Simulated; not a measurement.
```
CELL_PARAMETERS angstrom
4.02890 0.00000 0.00000
-2.01445 3.48913 0.00000
0.00000 0.00000 6.62137
ATOMIC_POSITIONS crystal
As 0.66667 0.33333 0.87532
As 0.33333 0.66667 0.37532
Al 0.66667 0.33333 0.50068
Al 0.33333 0.66667 0.00068
```

Space group P6₃mc; a cell that goes back to a database of computed crystals (as listed there, or changed since), not necessarily the ambient phase.

Theory: Kohn-Sham DFT of a periodic cell, PBEsol, built-in PAW.

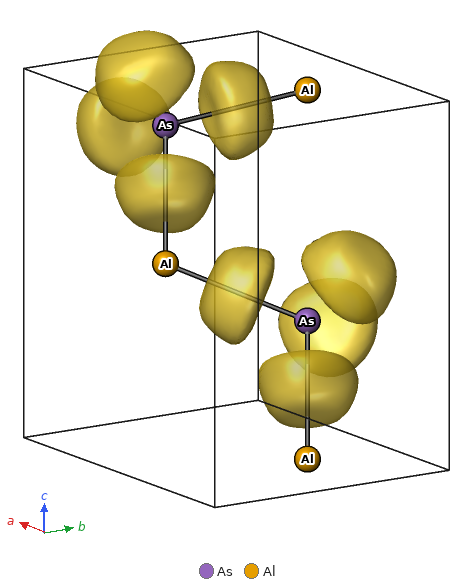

AlAs. Isosurface of the electron localisation function at 0.7 (yellow), seen at an oblique angle. Core shells and regions of very low density are left out. Sticks mark near contacts.

Identify the bonds, lone pairs and shells in this picture.

Answer. The ELF exceeds this value in eight regions between bonded Al–As atoms (shared pairs), counted in one cell of 4 atoms. Regions shared between cells count once. Along the contacts the grid gives the following. Al–As (2.47 Å): the ELF peaks at about 0.90 between the atoms, as expected for a shared electron pair.

Cost: a run of the PBEsol single point behind this (4 atoms in its input) took 3.9 s of wall time on one thread of Intel Xeon at 2.3 GHz, with a peak memory of 0.36 GiB. The host was shared, and the program was a development build.
